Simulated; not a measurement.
Input of the run:

```yaml
crystal:
  lattice:
    - [2.83, 0.0, 0.0]
    - [0.0, 2.83, 0.0]
    - [0.0, 0.0, 3.66]
  atoms:
    - { symbol: Pt, position: [0.5, 0.5, 0.5] }
    - { symbol: Mn, position: [0.0, 0.0, 0.0], spin: 4.0 }
hamiltonian:
  xc: pbe
  pseudopotentials: { kind: paw }
magnetization:
  spin_polarized: true
kpoints:
  mp_grid: { grid: [9, 9, 7] }
  band_path:
    path:
      - [[0.0, 0.0, 0.0], [0.0, 0.5, 0.0], [0.5, 0.5, 0.0], [0.0, 0.0, 0.0], [0.0, 0.0, 0.5], [0.0, 0.5, 0.5], [0.5, 0.5, 0.5], [0.0, 0.0, 0.5]]
      - [[0.0, 0.5, 0.0], [0.0, 0.5, 0.5]]
      - [[0.5, 0.5, 0.0], [0.5, 0.5, 0.5]]
    npoints: 14
scf:
  occupations: { method: fermi_dirac, width: 0.05 }
  n_extra_bands: 6
output:
  forces: true
  stress: true
  eigenvalues: true
  fatbands: false
  write_density: true
  write_potential: true
  elf: true
  volumetric_format: npy
```

System: MnPt, space group P4/mmm (No. 123), 2 atoms in the cell.

PBE, built-in PAW, collinear spin, ferromagnetic start, no spin-orbit coupling, 9×9×7 k mesh, 420 eV cutoff, Fermi-Dirac smearing of 0.05 eV.

Predict the main features of the band structure. The path is Γ–X–M–Γ–Z–R–A–Z|X–R|M–A.

A metal: bands cross the Fermi level along this path. Bands cross the Fermi level on every line of the path. At Γ the nearest levels lie 0.10 eV below and 0.50 eV above the Fermi level.

The run ends ferromagnetic, with 4.16 μB a cell. Spin-orbit coupling is left out, which matters for Pt. The magnetic state is the one that this start led to; another may lie lower. The k mesh is thin for a metal, so its Fermi level is uncertain. The cell is at 4 GPa in this functional.

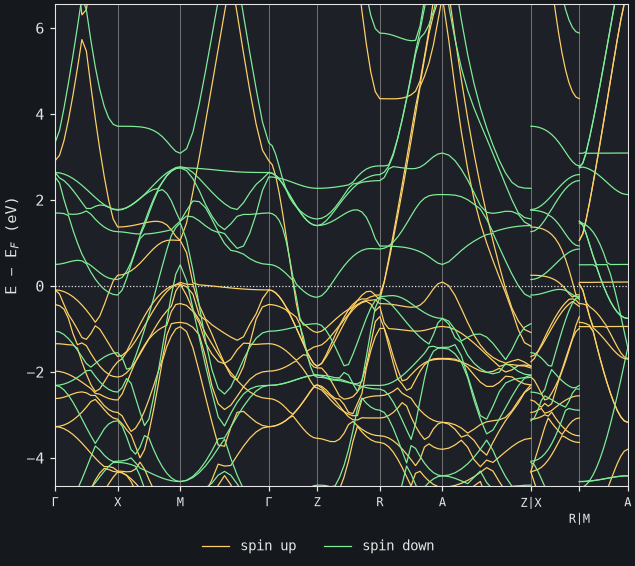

Band structure. Energies are counted from the Fermi level.

Timing: a run of the PBE band structure behind this (2 atoms in its input) took 11 s (wall time) on one thread of Intel Xeon at 2.3 GHz, with a peak memory of 0.41 GiB. Command: `dft run input.yaml --threads 1 --pin off --max-ram 3584MiB --backend cpu --events-out ev --progress --plain --runs-dir out`. The host was shared, so the time is rough. The program was a development build.
